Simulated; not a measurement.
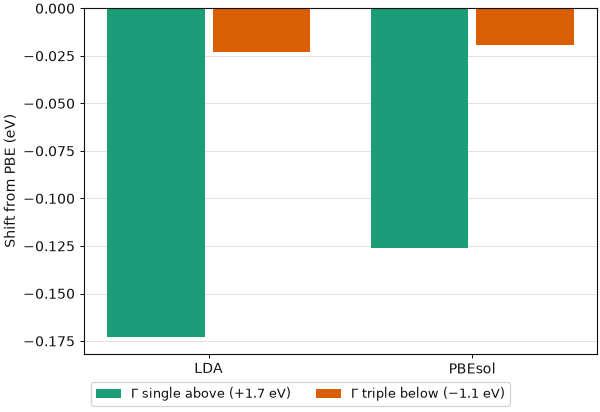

Levels near the Fermi level of cubic perovskite-type SrNbO3, space group Pm-3m, 5 atoms in the cell (cubic a = 4.070 Å), a metal, by three methods on one cell, as shifts from PBE. Each level is counted from the Fermi level of its run and named by k point, degeneracy (spin aside) and side; the legend gives its PBE energy.

Which method departs most from PBE, and how?

LDA: it moves Γ single above by −0.17 eV and Γ triple below by −0.02 eV.

| method | Γ single above (eV) | Γ triple below (eV) |
| --- | --- | --- |
| LDA | 1.54 | −1.09 |
| PBE | 1.71 | −1.07 |
| PBEsol | 1.58 | −1.09 |

Settings. LDA: all-electron LAPW, 7×7×7 k mesh, Fermi-Dirac smearing of 0.05 eV. PBE: all-electron LAPW, 7×7×7 k mesh, Fermi-Dirac smearing of 0.05 eV. PBEsol: all-electron LAPW, 7×7×7 k mesh, Fermi-Dirac smearing of 0.05 eV. No run carries moments or holds spin-orbit coupling.

An odd number of electrons without spin polarisation forces a metal. The cell comes from a database of computed structures, and whether it is the stable form of this composition wasn't checked. The Fermi levels are those of this mesh and smearing.

Wall-clock times with 5 atoms in the input: PBE single point, 9.5 s on 4 threads of Arm Neoverse V2; LDA single point, 11 s on 4 threads of Intel Xeon at 2.7 GHz; PBEsol single point, 12 s on 4 threads of Intel Xeon at 2.7 GHz. The times give a sense of scale, and aren't a controlled comparison. The hosts were shared with other jobs. The program was a development build.
